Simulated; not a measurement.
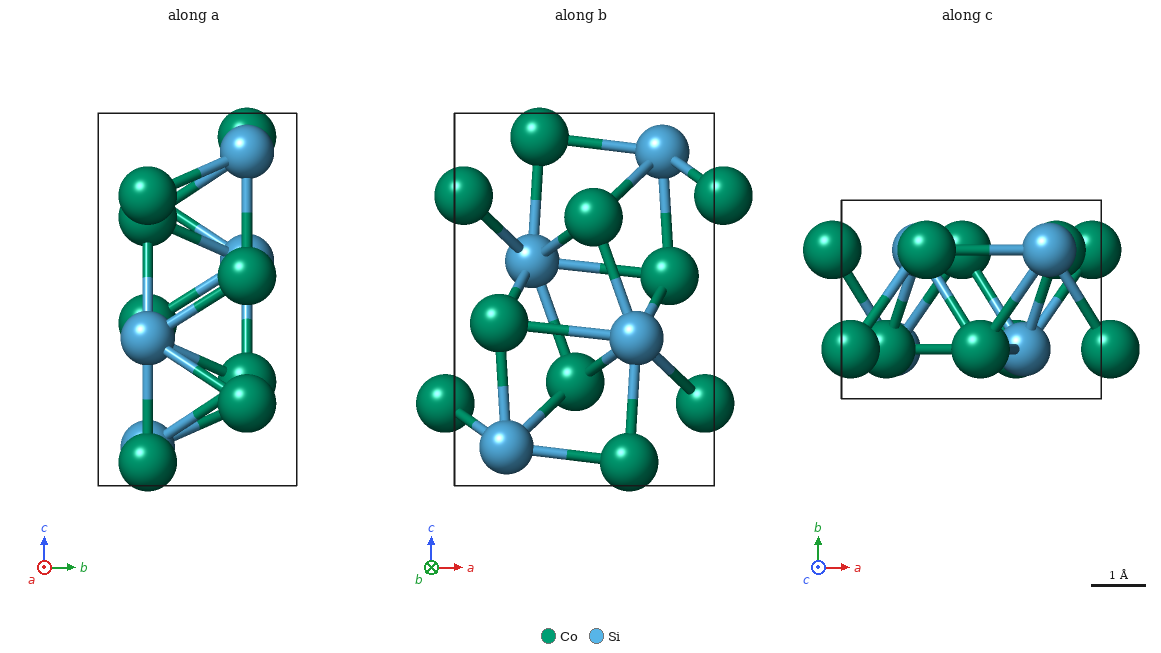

Crystal structure, ball-and-stick style, seen along the a axis, along the b axis and along the c axis. The conventional unit cell is outlined; an atom on or near a face, edge or corner is repeated at each equivalent position.

Count the atoms and give the formula.

Co$_{2}$Si. The cell holds 8 Co, 4 Si, counting shared atoms by their share.

What lattice type does the structure have?

Primitive orthorhombic.

Space group?

Pnma (No. 62), with Co on 4c, Co on 4c and Si on 4c.

What kind of network do the bonds form?

The bonds build a three-dimensional framework.

Its origin is a structure as deposited in the Crystallography Open Database. Earlier steps of the study, as a rule a relaxation of our own, may have changed the cell and positions, so they can lie some per cent off the listed ones. It was set up as input for a calculation with the program.

The r2SCAN cell relaxation behind this (12 atoms in its input) was stopped at its time limit after 9.3 min of wall time on 4 threads of Arm Neoverse V1, with a peak memory of 2.8 GiB. The host was shared with other jobs. The program was a development build.
